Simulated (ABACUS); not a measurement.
## Energy of DyAl along an even scaling of the cell

System: DyAl (Pm-3m, 2 atoms in the cell).
Method: Kohn-Sham DFT of a periodic cell, PBE, PseudoDojo NC SR 0.4.1 PBE standard, lanthanides 3+ (f in core), spin-polarised (ABACUS 3.10.1).

The 7 runs differ only in the geometry, by an even scaling of the cell at fixed fractional positions. The structure derives from a Materials Project entry.

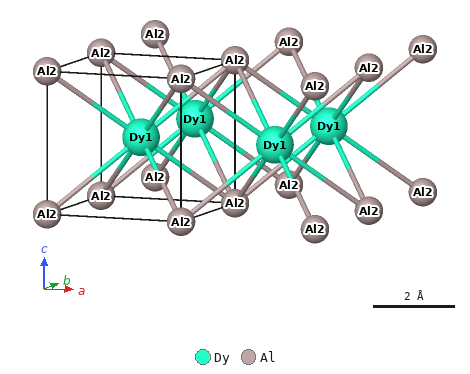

Figure 1. The structure of run 4 (ball-and-stick view of the cell of the calculation, repeated 2 × 2 × 1, seen slightly off an axis; atoms are numbered from 1 in the order of the input).

### Input of run 4
```
INPUT_PARAMETERS
suffix              DyAl
calculation         scf
basis_type          pw
pseudo_dir          ./
symmetry            1
dft_functional      pbe
ecutwfc             47
pseudo_rcut         10
nspin               2
nbands              11
ks_solver           dav
smearing_method     fd
smearing_sigma      0.00367493
scf_thr             1e-08
scf_nmax            100
mixing_type         broyden
mixing_beta         0.4
cal_force           1
cal_stress          1
kpar                4
```

### File STRU of run 4
```
ATOMIC_SPECIES
Dy 162.5000 Dy.upf
Al 26.9815 Al.upf

LATTICE_CONSTANT
1.8897261246

LATTICE_VECTORS
3.5835634000 0.0000000000 0.0000000000
0.0000000000 3.5835634000 0.0000000000
0.0000000000 0.0000000000 3.5835634000

ATOMIC_POSITIONS
Direct

Dy
0.0
1
0.5000000000 0.5000000000 0.5000000000 1 1 1 mag 0

Al
0.0
1
0.0000000000 0.0000000000 0.0000000000 1 1 1 mag 0
```

### File KPT of run 4
```
K_POINTS
0
Gamma
8 8 8 0 0 0
```

Command:
```bash
OMP_NUM_THREADS=1 mpirun -np 4 abacus > log
```

Lattice vectors (Å) and fractional positions of run 4:
```
   3.583563    0.000000    0.000000
   0.000000    3.583563    0.000000
   0.000000    0.000000    3.583563
Dy  0.500000  0.500000  0.500000
Al  0.000000  0.000000  0.000000
```

Run 5 differs from it as follows:
```diff
-3.5835634000 0.0000000000 0.0000000000
-0.0000000000 3.5835634000 0.0000000000
-0.0000000000 0.0000000000 3.5835634000
+3.6072962996 0.0000000000 0.0000000000
+0.0000000000 3.6072962996 0.0000000000
+0.0000000000 0.0000000000 3.6072962996
```

### Results, with one run withheld

| run | volume per atom (Å³) | free energy per atom, from the lowest run given (meV) | pressure (GPa) |
| --- | --- | --- | --- |
| 1 | 21.629 | 21.42 | 4.85 |
| 2 | 22.090 | 9.78 | 3.16 |
| 3 | 22.550 | 2.78 | 1.62 |
| 4 | 23.010 | 0.00 | 0.21 |
| 5 | 23.470 | ? | ? |
| 6 | 23.930 | 5.54 | −2.16 |
| 7 | 24.391 | 13.10 | −3.18 |

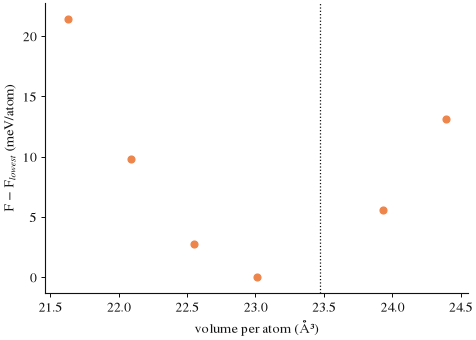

Figure 2. Free energy per atom of the runs given; the dotted line marks run 5.

What should run 5 give?

A cubic polynomial in V^(−2/3) (the Birch–Murnaghan form), fitted to the 6 runs given, misses them by at most 0.02 meV per atom. With x = V^(−2/3) − 0.12401 Å⁻², it reads F = 0.32361 + 1041.8 x + 6.9493e+05 x² + 2.9475e+05 x³ (meV per atom). At run 5 it gives 1.05 meV per atom, and the run itself gives 1.06. The slope of the fit gives a pressure −dF/dV of −0.98 GPa there, and the run prints −1.03 GPa. The two needn't agree exactly: the fit is approximate, and the printed stress carries an error of its own. The fit has its minimum at 23.108 Å³ per atom, where V d²F/dV² gives 65 GPa: the bulk modulus at this level, since symmetry fixes the shape and the positions.

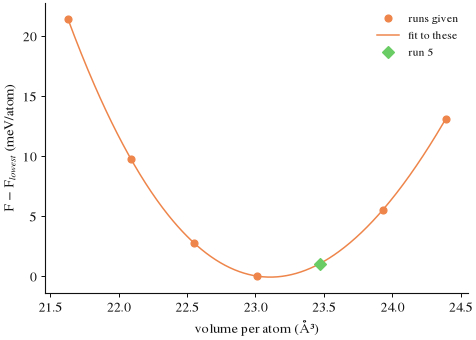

Figure 3. The fit and the withheld run.

### Some lines of the output (run 5)
```
[...]
 E_Fermi        0.7188126667         9.7799480617
 E_Fermi        0.7158829656         9.7400874335
 E_Fermi        0.7144870865         9.7210955240
 E_Fermi        0.7125588210         9.6948601254
 E_Fermi        0.7127816594         9.6978919981
 E_Fermi        0.7130577416         9.7016482890
 E_Fermi        0.7130068794         9.7009562736
 E_Fermi        0.7129646844         9.7003821803
 E_KS(sigma->0) -91.5072094146       -1245.0194561181
 E_Fermi        0.7129956865         9.7008039862
 final etot is -1245.022548 eV
 EFERMI = 9.7008039862 eV
 TOTAL-PRESSURE: -10.331110 KBAR
 !FINAL_ETOT_IS -1245.0225479829443884 eV
```

Notes: Points of doubt noted for this run: f electrons in core.

Run times: 7 timed runs behind this (PBE equation of state; inputs of 2 atoms) took 5.1 to 6.8 s of wall time each (median 6.1 s), on 4 MPI ranks of Intel Xeon Platinum 8488C (Sapphire Rapids). The hosts were shared, so the times are rough.
